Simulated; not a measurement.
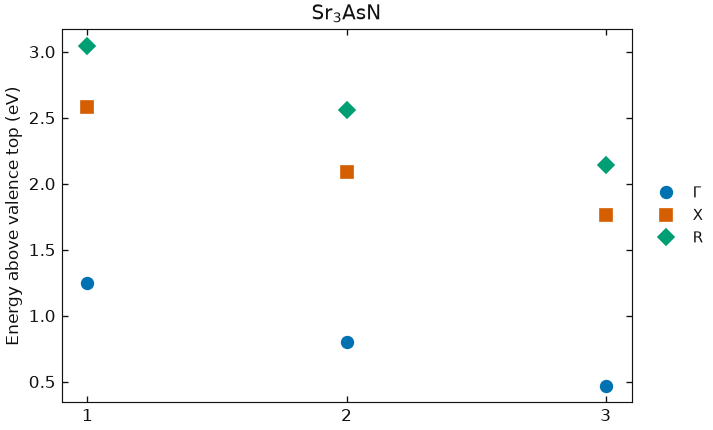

Lowest conduction level at each named k point, counted from the valence-band top at Γ, by several methods on one cell of cubic antiperovskite-type Sr₃AsN, space group Pm-3m (No. 221), 5 atoms in the cell, relaxed with r2SCAN; cubic a = 5.087 Å. All runs are without spin-orbit coupling and carry no moments.

Which column is which method? They are HSE06, r2SCAN and PBE.

Answer. 1 is HSE06; 2 is r2SCAN; 3 is PBE.

| method | program | Γ (eV) | X (eV) | R (eV) |
| --- | --- | --- | --- | --- |
| PBE | unnamed code | 0.47 | 1.76 | 2.14 |
| r2SCAN | unnamed code | 0.80 | 2.09 | 2.56 |
| HSE06 | unnamed code | 1.25 | 2.58 | 3.04 |

Does HSE06 shift these levels rigidly from PBE?

Answer. The shifts are +0.78 eV at Γ, +0.82 eV at X and +0.90 eV at R, and at points that aren't plotted +0.84 eV (M): over the named points that both runs hold, a spread of 0.12 eV on a mean of 0.83 eV, so one shift describes them well.

Settings. PBE: built-in PAW set, 6×6×6 k mesh, 420 eV cutoff, Fermi-Dirac smearing of 0.02 eV. r2SCAN: built-in PAW set, 6×6×6 k mesh, 500 eV cutoff, fixed occupations. HSE06: built-in PAW set, 4×4×4 k mesh, 420 eV cutoff, fixed occupations.

Spin-orbit coupling is left out, which matters for As. The cell comes from a database of computed structures, and whether it is the stable form of this composition wasn't checked. LDA, GGA and most meta-GGA functionals understate gaps. r2SCAN and HSE06: the PAW data sets were made with another functional. HSE06: the k mesh is thin for exact exchange.

Wall times with 5 atoms in the input: PBE single point, 1.8 s; r2SCAN single point, 4.6 s; HSE06 single point, 44 s. They ran on 4 threads of Arm Neoverse V1. Launch command: `dft run input.yaml --threads 4 --pin off --max-ram 4608MiB --backend cpu --events-out ev --progress --plain --runs-dir out`. Each time covers all that its run computed. The hosts were shared, and the program was a development build.
